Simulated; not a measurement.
System: Pt₂W, space group Immm (No. 71).

The given structure:
```
CELL_PARAMETERS angstrom
-1.39904 1.98489 4.17993
1.39904 -1.98489 4.17993
1.39904 1.98489 -4.17993
ATOMIC_POSITIONS crystal
Pt 0.66303 0.66303 0.00000
Pt 0.33697 0.33697 0.00000
W 0.00000 0.00000 0.00000
```

Method: plane-wave density functional theory, PAW datasets, Methfessel-Paxton smearing 0.2 eV: electron-phonon coupling from a displaced supercell and closed forms of the transition temperature against the Coulomb pseudopotential; spin fluctuations left out. Level: PBE, no spin polarisation.

- PAW set: soft_2
- wave cutoff: 420 eV
- k mesh: 14×14×14
- supercell: (2, 2, 2)
- fine mesh: 28×28×28

Describe the result: the Tc by McMillan and Tc by Allen–Dynes against Coulomb pseudopotential μ*. The Coulomb pseudopotential μ* takes the values 0.08, 0.10, 0.12, 0.13, 0.14, 0.16, 0.20.

The Tc by McMillan falls from 2.87 K at Coulomb pseudopotential μ* 0.08 to 0.25 K at 0.20. The Tc by Allen–Dynes falls from 2.93 K at Coulomb pseudopotential μ* 0.08 to 0.26 K at 0.20. The electron-phonon coupling λ is 0.515. The logarithmic mean phonon energy is 13.9 meV.

```tsv
Coulomb pseudopotential μ*	Tc by McMillan (K)	Tc by Allen–Dynes (K)
0.08	2.87	2.93
0.10	2.20	2.24
0.12	1.62	1.65
0.13	1.37	1.39
0.14	1.14	1.16
0.16	0.75	0.77
0.20	0.25	0.26
```

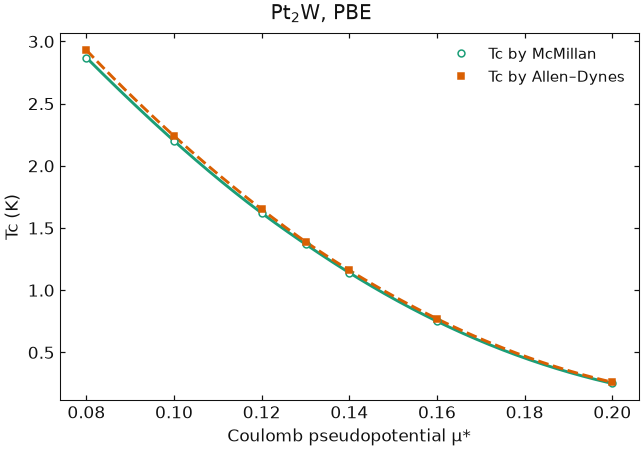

Caveats: no spin-orbit coupling, which matters for these elements; not converged in the fine mesh; small supercell, couplings not converged in it.

Run time: the PBE phonon run behind this took 19 min (wall time) on 8 threads of Arm Neoverse V2, with a peak memory of 12 GiB. Command: `dft run input.yaml --threads 8 --pin off --max-ram 15360MiB --backend cpu --events-out ev --progress --plain --runs-dir out`. The host was shared, and the program was a development build.
